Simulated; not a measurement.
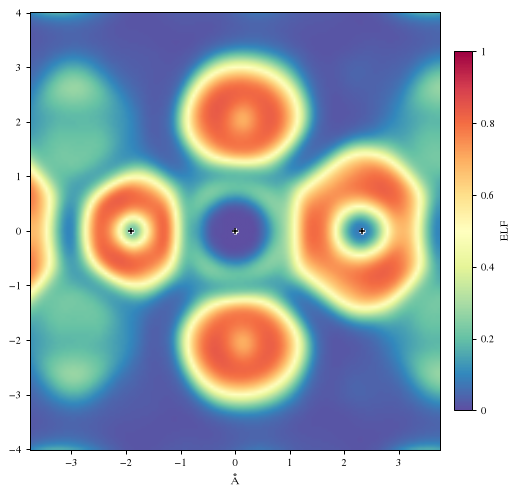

The electron localisation function on a plane through atoms (crosses mark nuclei in the plane).

Level of theory: DFT PBE, scalar-relativistic, plane waves, PAW.

Candidates:
A. AlN, a = 7.39 Å, b = 7.39 Å, c = 7.39 Å, α = 78.93°, β = 78.93°, γ = 78.93°. Space group P6₃mc; a cell that goes back to a database of computed crystals (as listed there, or changed since), not necessarily the ambient phase.
B. Ga₁₇HgN₁₈ (cell charge −1, with a compensating background) (cell with a defect), a = 7.65 Å, b = 7.65 Å, c = 7.65 Å, α = 78.22°, β = 78.22°, γ = 78.22°. 
C. Sn₈SeO₁₅ (cell with a defect), a = 6.83 Å, b = 6.83 Å, c = 8.08 Å, α = 115.00°, β = 115.00°, γ = 90.00°. 

**Which system is this?**

Candidate C: Sn₈SeO₁₅ on the (011̄) plane of the calculation cell, which holds Sn, Se and O. Sn–O (1.90 Å): the ELF peaks at about 0.80 in the valence shell of O, 0.6 Å from its nucleus, and is about 0.30 at the midpoint; no localised pair shows between them. Sn–Se (2.32 Å): the ELF is about 0.60 at the midpoint.

Wall-clock times: PBE single point (36 atoms), 2.1 s; PBE relaxation (2 runs, 24 to 36 atoms), 22 to 54 s each. They ran on 8 threads of Arm Neoverse V2. This isn't a like-for-like benchmark. The hosts were shared, and the program was a development build.
